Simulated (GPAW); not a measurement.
# SiO2 (R32) in GPAW: settings compared

The runs below take SiO2 through single point, with vdW-DF2, optB88-vdW, PBEsol.

All numbers are computed with GPAW 26.7.0; they aren't measurements. Logs are shortened: lines on timing, memory, paths and dates and some standing lists are left out, and cuts for length are marked. The log counts tension as positive stress, the text compression.

### 1 The crystal as given

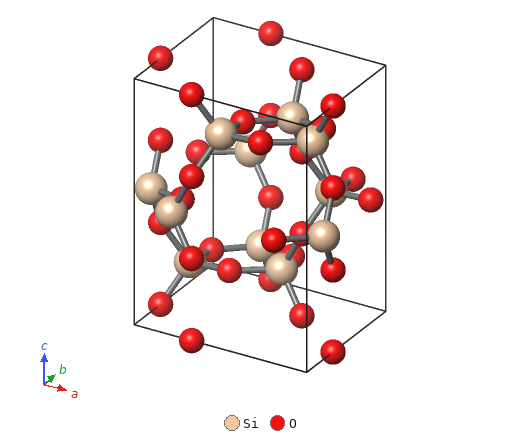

The structure, seen slightly off an axis (silicon light orange, oxygen red).

The cell comes from a database or a generator and needn't be the stable form of this composition.

### 2 Single point, vdW-DF2

run.py reads:

```python
from ase.dft.bandgap import bandgap
from ase.io import read, write
from gpaw import GPAW, PW

atoms = read('POSCAR')

calc = GPAW(mode=PW(800),
            xc={'name': 'vdW-DF2', 'backend': 'libvdwxc'},
            kpts={'size': (4, 4, 4), 'gamma': True},
            occupations={'name': 'fermi-dirac', 'width': 0.05},
            nbands=43,
            convergence={'density': 1e-05, 'energy': 1e-05},
            maxiter=150,
            txt='gpaw.txt')
atoms.calc = calc
energy = atoms.get_potential_energy()
forces = atoms.get_forces()
calc.write('gs.gpw')
write('result.traj', atoms)
print(f'Energy: {energy:.6f} eV')
print('Forces (eV/A):')
print(forces.round(4))
print('Fermi level:', round(calc.get_fermi_level(), 4), 'eV')
print(f'Gap: {bandgap(calc)[0]:.4f} eV, direct: {bandgap(calc, direct=True)[0]:.4f} eV')
```

POSCAR reads:

```
SiO2
1.0
    3.9755720963      2.2952976200      2.6165425814
   -3.9755720963      2.2952976200      2.6165425814
    0.0000000000     -4.5905952400      2.6165425814
Si O
3 6
Direct
    0.2843290800      0.5000000000      0.7156709200
    0.5000000000      0.7156709200      0.2843290800
    0.7156709200      0.2843290800      0.5000000000
    0.3335183350      0.6664816650      0.0000000000
    0.6664816650      0.0000000000      0.3335183350
    0.0000000000      0.3335183350      0.6664816650
    0.6905117700      0.5000000000      0.3094882300
    0.5000000000      0.3094882300      0.6905117700
    0.3094882300      0.6905117700      0.5000000000
```

Potentials or basis: GPAW PAW data sets (gpaw-data 1.2.1), pw.

Command:

```bash
$ OMP_NUM_THREADS=1 python run.py
```

gpaw.txt:

```text
__  _  _
 | _ |_)|_||  |
 |__||  | ||/\| - 26.7.0

Input parameters:
  mode=PW(ecut=800.0),
  convergence={'density': 1e-05, 'energy': 1e-05},
  kpts=MonkhorstPack(size=(4, 4, 4), gamma=True),
  maxiter=150,
  nbands=43,
  occupations=Occupations(name='fermi-dirac', width=0.05),
  xc=XC(name='vdW-DF2', backend='libvdwxc')

Diagonalizing LCAO Hamiltonian
Converting LCAO to pw mode

           Si  O
        O       Si
         Si  O
                   O
        O

Atoms  # Å, Bohr magnetons
|   | symbol |         x |         y |        z |    initial magnetic moments |
|---|--------|-----------|-----------|----------|-----------------------------|
| 0 |     Si | -0.857415 | -1.485087 | 3.924814 | ( 0.0000,  0.0000,  0.0000) |
| 1 |     Si | -0.857415 |  1.485087 | 3.924814 | ( 0.0000,  0.0000,  0.0000) |
| 2 |     Si |  1.714831 |  0.000000 | 3.924814 | ( 0.0000,  0.0000,  0.0000) |
| 3 |      O | -1.323720 |  2.295298 | 2.616543 | ( 0.0000,  0.0000,  0.0000) |
| 4 |      O |  2.649646 | -0.001274 | 2.616543 | ( 0.0000,  0.0000,  0.0000) |
| 5 |      O | -1.325926 | -2.294024 | 2.616543 | ( 0.0000,  0.0000,  0.0000) |
| 6 |      O |  0.757393 |  1.311844 | 3.924814 | ( 0.0000,  0.0000,  0.0000) |
| 7 |      O |  0.757393 | -1.311844 | 3.924814 | ( 0.0000,  0.0000,  0.0000) |
| 8 |      O | -1.514787 |  0.000000 | 3.924814 | ( 0.0000,  0.0000,  0.0000) |

Unit cell  # Å
| periodic |         x |         y |        z |  lengths |    angles |
|----------|-----------|-----------|----------|----------|-----------|
|      yes |  3.975572 |  2.295298 | 2.616543 | 5.283925 | 97.595668 |
|      yes | -3.975572 |  2.295298 | 2.616543 | 5.283925 | 97.595668 |
|      yes |  0.000000 | -4.590595 | 2.616543 | 5.283925 | 97.595668 |

Number of symmetries: 6
Symmetry operations  # r_c * U_cc + t_c -> r_c
|   | kind |            matrix            |
|---|------|------------------------------|
| 0 |  E   |  1, 0, 0,  0, 1, 0,  0, 0, 1 |
| 1 |  C3  |  0, 1, 0,  0, 0, 1,  1, 0, 0 |
| 2 |  C3  |  0, 0, 1,  1, 0, 0,  0, 1, 0 |
| 3 |  C2  |  0, 0,-1,  0,-1, 0, -1, 0, 0 |
| 4 |  C2  |  0,-1, 0, -1, 0, 0,  0, 0,-1 |
| 5 |  C2  | -1, 0, 0,  0, 0,-1,  0,-1, 0 |

BZ-sampling:
  Number of BZ points: 64
  Number of IBZ points: 13

  Monkhorst-Pack size: [4, 4, 4]
  Monkhorst-Pack shift: [0.125, 0.125, 0.125]

K-points  # in reciprocal-cell coordinates
|     |                                coordinates |     weight |
|-----|--------------------------------------------|------------|
|   0 | (  0.00000000,   0.00000000,   0.00000000) | 0.01562500 |
|   1 | (  0.25000000,   0.00000000,  -0.25000000) | 0.09375000 |
|   2 | (  0.25000000,   0.00000000,   0.00000000) | 0.09375000 |
|   3 | (  0.25000000,   0.25000000,  -0.25000000) | 0.09375000 |
|   4 | (  0.25000000,   0.25000000,   0.00000000) | 0.09375000 |
|   5 | (  0.25000000,   0.25000000,   0.25000000) | 0.03125000 |
|   6 | (  0.50000000,   0.00000000,   0.00000000) | 0.04687500 |
|   7 | (  0.50000000,   0.25000000,  -0.25000000) | 0.09375000 |
|   8 | (  0.50000000,   0.25000000,   0.00000000) | 0.18750000 |
|   9 | (  0.50000000,   0.25000000,   0.25000000) | 0.09375000 |
| ... |                                            |            |
|  12 | (  0.50000000,   0.50000000,   0.50000000) | 0.01562500 |

Plane wave coefficients: 7378
Cutoff: 800.0 eV

Spin-components: 1 (collinear spins)
Bands:           43
Projectors:      45
Spin-degeneracy: 2
Datatype:        complex128

Parallelization:
  kpt:    1
  domain: 1
  band:   1

Density:
  Valence electrons: 48.0
  Components: 1
  Grid points: [35 35 35]
  Charge: 0.0  # |e|

Potential:
  Grid points: [35 35 35]

species:
  Si:
    name:    Silicon
    Z:       14.0
    valence: 4
    core:    10
    charge:  0.0  # [|e|]
    compensation charges:
      type: gauss
      rc: 0.33  # [Å]
      lmax: 2
    cutoffs:
      filter: 1.86  # [Å]
      core: 2.06  # [Å]
    projectors
    | kind |    occ | energy [eV] | rcut [Å] |
    |------|--------|-------------|----------|
    |   3s |  2.000 |     -10.812 |    1.058 |
    |   3p |  2.000 |      -4.081 |    1.058 |
    |    s |        |      16.399 |    1.058 |
    |    p |        |      23.130 |    1.058 |
    |    d |        |       0.000 |    1.058 |

    Using partial waves for Si as LCAO basis

  O:
    name:    Oxygen
    Z:       8.0
    valence: 6
    core:    2
    charge:  0.0  # [|e|]
    compensation charges:
      type: gauss
      rc: 0.21  # [Å]
      lmax: 2
    cutoffs:
      filter: 1.17  # [Å]
      core: 0.83  # [Å]
    projectors
    | kind |    occ | energy [eV] | rcut [Å] |
    |------|--------|-------------|----------|
    |   2s |  2.000 |     -23.961 |    0.688 |
    |   2p |  4.000 |      -9.029 |    0.598 |
    |    s |        |       3.251 |    0.688 |
    |    p |        |      18.182 |    0.598 |
    |    d |        |       0.000 |    0.619 |

    Using partial waves for O as LCAO basis

Reference energy: -35904.146557  # eV

eigensolver:
  PPCG
  Converge bands: occupied
  niter=2

density mixing:
  MSR1-Mixer
  Pratt-step length: 0.05
  Maximum mixing coefficient: 0.75
  Old densities: 10
  SVD Regularization: 0.005
  Good broyden scale: 1.0
  Trust region scale: 1.0
  Backstep threshold: 4.0
  History deletion threshold: 6.0
  Fourier metric: weight=20.0, sigma=0.015

occupation numbers:
  Fermi-Dirac:
    width: 0.0500  # eV

poisson solver:
  ecut: 6400.0  # eV

xc functional:
  name: vdW-DF2 with libvdwxc
  Mode: serial
  Semilocal: GGA_X_RPW86+LDA_C_PW with 2 nearest neighbor stencil
  Local blocksize: 70 x 70 x 70
  PAW datasets: PBE

convergence criteria:
- Maximum integral of absolute [dens]ity change: 1e-05 electrons / valence electron
- Maximum [total energy] change in last 3 cyles: 1e-05 eV / valence electron
- Maximum integral of absolute [eigenst]ate change: 4e-08 eV^2 / valence electron
maximum number of iterations: 150

SCF iterations
|iter     | |      energy | eigst |  dens |
|---------|-|-------------|-------|-------|
|iter:   1| | -236.309840 | +0.59 |       |
|iter:   2| | -233.458106 | -1.36 | -0.64 |
|iter:   3| | -224.488230 | -0.41 | -0.69 |
|iter:   4| | -224.646065 | -2.47 | -1.37 |
|iter:   5| | -224.727458 | -2.86 | -1.64 |
|iter:   6| | -224.725577 | -3.59 | -2.28 |
|iter:   7| | -224.725977 | -5.08 | -2.80 |
|iter:   8| | -224.726108 | -5.99 | -3.23 |
|iter:   9| | -224.726116c| -7.12 | -3.85 |
|iter:  10| | -224.726117c| -8.17c| -4.52 |
|iter:  11| | -224.726117c| -8.16c| -5.29c|

Converged in 11 steps
Energy contributions relative to reference atoms: (reference = -35904.146557)

Energy contributions:
  Kinetic:         124.895780
  Coulomb:        -114.746550
  Zero:              1.222295
  External:          0.000000
  Xc:             -236.097642
  Entropy:          -0.000000
  Spinorbit:         0.000000
  ----------------------------
  Free energy:    -224.726117
  Extrapolated:   -224.726117

dipole moment: (0.000000, -0.000000, -21.868355)  # |e|*Ang

Fermi level: 0.287
Eigenvalues  # (at kpt = [0.000, 0.000, 0.000])
| band index |      eig [eV] | occ [0-2] |
|------------|---------------|-----------|
|          0 |       -19.979 |     2.000 |
|        ... |               |           |
|         16 |        -2.539 |     2.000 |
|         17 |        -2.539 |     2.000 |
|         18 |        -2.448 |     2.000 |
|         19 |        -1.629 |     2.000 |
|         20 |        -1.629 |     2.000 |
|         21 |        -1.150 |     2.000 |
[... 8 lines left out ...]
|         30 |         9.457 |     0.000 |
|         31 |         9.959 |     0.000 |
|        ... |               |           |
|         42 |        14.801 |     0.000 |

Gap: 5.256 eV
Transition (v -> c):
  (s=0, k=0, n=23, [0.00, 0.00, 0.00]) -> (s=0, k=0, n=24, [0.00, 0.00, 0.00])
No difference between direct/indirect transitions

Forces  # eV/Ang
|        x |        y |        z |
|----------|----------|----------|
| -0.05670 | -0.09821 |  0.00000 |  # Si   0
| -0.05670 |  0.09821 |  0.00000 |  # Si   1
|  0.11340 |  0.00000 |  0.00000 |  # Si   2
| -0.60664 | -0.00000 |  0.00000 |  # O    3
|  0.30332 |  0.52536 | -0.00000 |  # O    4
|  0.30332 | -0.52536 | -0.00000 |  # O    5
|  0.37693 |  0.65286 |  0.00000 |  # O    6
|  0.37693 | -0.65286 |  0.00000 |  # O    7
| -0.75386 | -0.00000 |  0.00000 |  # O    8

# Writing to gs.gpw (mode='')
```

Run time: 76 s. Hardware: 1 thread of Arm Neoverse V2, shared host; peak memory 0.37 GiB.

Results:

```
Free energy            : -224.7261 eV
Largest force          : 0.754 eV/Å
Band gap on the k mesh : 5.26 eV, direct
```

Forces on the atoms (eV/Å):
```
Si  -0.057 -0.098  0.000
Si  -0.057  0.098  0.000
Si   0.113  0.000  0.000
O   -0.607  0.000  0.000
O    0.303  0.525  0.000
O    0.303 -0.525  0.000
O    0.377  0.653  0.000
O    0.377 -0.653  0.000
O   -0.754  0.000  0.000
```

Caveat: the PAW data sets were made with another functional, which shifts forces and pressure a little.

### 3 Single point, optB88-vdW

run.py: that of step 2 with these lines changed.

```diff
@@ -7,3 +7,3 @@
 calc = GPAW(mode=PW(800),
-            xc={'name': 'vdW-DF2', 'backend': 'libvdwxc'},
+            xc={'name': 'optB88-vdW', 'backend': 'libvdwxc'},
             kpts={'size': (4, 4, 4), 'gamma': True},
@@ -13,2 +13,3 @@
             maxiter=150,
+            legacy_gpaw=True,
             txt='gpaw.txt')
```

POSCAR is that of step 2.

Potentials or basis: GPAW PAW data sets (gpaw-data 1.2.1), pw.

Command:

```bash
$ OMP_NUM_THREADS=1 python run.py
```

Run time: 63 s. Hardware: 1 thread of Arm Neoverse V2, shared host; peak memory 0.4 GiB.

Results (log left out):

- Free energy: -121.4616 eV
- Largest force: 0.673 eV/Å
- Band gap on the k mesh: 5.59 eV, direct

Forces in eV/Å, atoms in the order of the input:
```
Si   0.040  0.069  0.000
Si   0.040 -0.069  0.000
Si  -0.080  0.000  0.000
O   -0.536  0.000  0.000
O    0.268  0.464  0.000
O    0.268 -0.464  0.000
O    0.337  0.583  0.000
O    0.337 -0.583  0.000
O   -0.673  0.000  0.000
```

Levels at points of the mesh, in eV from the valence-band top:
| k point | band 22 | band 23 | band 24 | band 25 | band 26 | band 27 |
| --- | --- | --- | --- | --- | --- | --- |
| (0.00, 0.00, 0.00) | -0.34 | -0.34 | 0.00 | 5.59 | 9.09 | 9.43 |
| (0.50, 0.00, 0.00) | -0.78 | -0.27 | -0.04 | 7.29 | 7.56 | 8.94 |
| (0.50, 0.50, 0.00) | -0.79 | -0.44 | -0.15 | 7.83 | 8.56 | 8.74 |
| (0.50, 0.50, 0.50) | -0.97 | -0.76 | -0.76 | 8.41 | 8.99 | 9.59 |

Caveat: with rounded positions the older calculator's symmetry can spoil forces and stress; the PAW data sets were made with another functional, which shifts forces and pressure a little.

### 4 Single point, PBEsol

run.py: that of step 3 with these lines changed.

```diff
@@ -2,3 +2,6 @@
 from ase.io import read, write
-from gpaw import GPAW, PW
+from ase.units import GPa
+from gpaw import GPAW, PW, setup_paths
+
+setup_paths.insert(0, '.')
 
@@ -7,3 +10,3 @@
 calc = GPAW(mode=PW(800),
-            xc={'name': 'optB88-vdW', 'backend': 'libvdwxc'},
+            xc='PBEsol',
             kpts={'size': (4, 4, 4), 'gamma': True},
@@ -13,3 +16,2 @@
             maxiter=150,
-            legacy_gpaw=True,
             txt='gpaw.txt')
@@ -18,2 +20,3 @@
 forces = atoms.get_forces()
+stress = atoms.get_stress()
 calc.write('gs.gpw')
@@ -23,2 +26,3 @@
 print(forces.round(4))
+print('Stress (GPa):', (stress / GPa).round(3))
 print('Fermi level:', round(calc.get_fermi_level(), 4), 'eV')
```

POSCAR is that of step 3.

Potentials or basis: PAW data sets generated in the run's folder for this functional, pw.

Command:

```bash
$ gpaw-setup -f PBEsol O Si
$ OMP_NUM_THREADS=1 python run.py
```

Wall time 75 s (1 thread of Arm Neoverse V2, shared host); peak memory 0.31 GiB.

Results (log left out):

```
Free energy            : -74.3859 eV
Pressure               : 4.8 GPa
Largest force          : 0.563 eV/Å
Band gap on the k mesh : 5.78 eV, direct
```

Forces in eV/Å, atoms in the order of the input:
```
Si   0.119  0.206  0.000
Si   0.119 -0.206  0.000
Si  -0.238  0.000  0.000
O   -0.421  0.000  0.000
O    0.211  0.365  0.000
O    0.211 -0.365  0.000
O    0.281  0.487  0.000
O    0.281 -0.487  0.000
O   -0.563  0.000  0.000
```

Stress tensor (GPa, compression positive):
```
4.69 0.00 0.00
0.00 4.69 0.00
0.00 0.00 4.95
```

Levels at points of the mesh, in eV from the valence-band top:
```tsv
k point	band 22	band 23	band 24	band 25	band 26	band 27
(0.00, 0.00, 0.00)	-0.34	-0.34	0.00	5.78	9.29	9.32
(0.50, 0.00, 0.00)	-0.78	-0.27	-0.03	7.39	7.90	8.85
(0.50, 0.50, 0.00)	-0.79	-0.44	-0.15	8.07	8.62	8.93
(0.50, 0.50, 0.50)	-0.96	-0.77	-0.77	8.84	9.23	9.46
```

As with any semilocal functional, this PBEsol gap is likely too small.

### 5 The runs side by side

| level | potentials or basis | older calculator (legacy_gpaw) | gap on the mesh (eV) | largest force (eV/Å) |
| --- | --- | --- | --- | --- |
| vdW-DF2 | GPAW PAW data sets (gpaw-data 1.2.1), pw | - | 5.26 | 0.75 |
| optB88-vdW | GPAW PAW data sets (gpaw-data 1.2.1), pw | yes | 5.59 | 0.67 |
| PBEsol | PAW data sets generated in the run's folder for this functional, pw | - | 5.78 | 0.56 |

Alike in all rows: task single point; no spin polarisation; cell as given; k mesh 4 × 4 × 4; cutoff (eV) 800; smearing fermi-dirac 0.05 eV.

Caveats: the PAW data sets were made with another functional, which shifts forces and pressure a little (some runs); with rounded positions the older calculator's symmetry can spoil forces and stress (some runs).

Total energies depend on the potentials used, so only differences within one code and one set of settings carry meaning.
